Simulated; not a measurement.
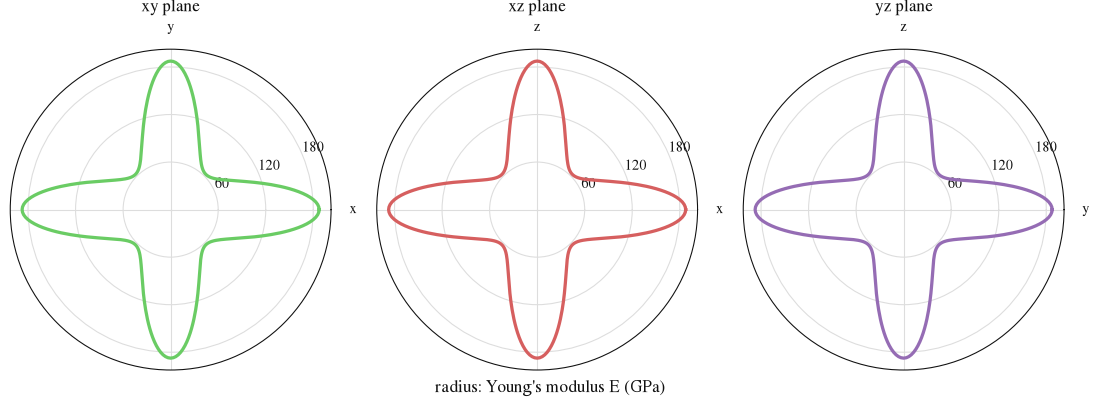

The picture above shows the Young's modulus as a function of direction in the xy, xz and yz planes for SnSe, space group Fm-3m (No. 225).

Structure:
```xyz
2
Lattice="0.0000 2.9026 2.9026 2.9026 0.0000 2.9026 2.9026 2.9026 0.0000" Properties=species:S:1:pos:R:3 pbc="T T T"
Sn    0.0000    0.0000    0.0000
Se    2.9026    2.9026    2.9026
```

Computed with an electronic-structure code: elastic stress-strain coefficients at zero temperature from small strains of the given cell, Voigt order xx yy zz yz xz xy, Cartesian axes of the cell vectors; plane waves with PAW datasets, Γ-centred k mesh. Level: LDA, no spin polarisation.

- wave cutoff: 420 eV
- k mesh: 8×8×8
- occupations: fixed
- ions: relaxed
- strain amplitude: 0.002

This calculation gives: bulk modulus 73.1 GPa, shear modulus 36.6 GPa, least Young's modulus over all directions 51.4 GPa and largest 187.5 GPa.

Now the cell is compressed by 11.9 % in volume, to 21.53 Å³/atom. The second calculation uses k mesh 12×12×12. Predict the effect.

The bulk modulus rises from 73.1 to 118.5 GPa (+62 %), the shear modulus rises from 36.6 to 43.5 GPa (+19 %), the least Young's modulus over all directions falls from 51.4 to 40.4 GPa (−21 %) and the largest rises from 187.5 to 304.4 GPa (+62 %). The shift of the bulk modulus amounts to a pressure derivative K′ = −d ln K/d ln V of 3.80.

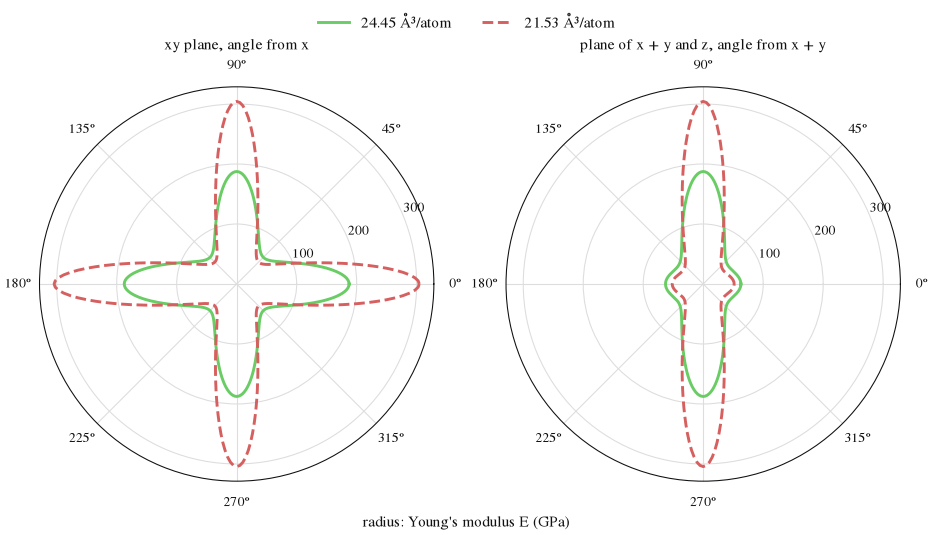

The two results together.

For 21.53 Å³/atom, limits of the calculation: a crossing between the sampled k points may be missed; gap may have closed between mesh points.

Of two timed runs behind this (LDA elastic-constant; inputs of 2 atoms), the shorter took 8 s of wall time and the longer 32 s, on one thread of Intel Xeon 6975P-C (Granite Rapids). Launch command: `dft run input.yaml --threads 1 --pin off --max-ram 3072MiB --backend cpu --events-out ev --progress --plain --runs-dir out`. The hosts were shared, and the program was a development build.
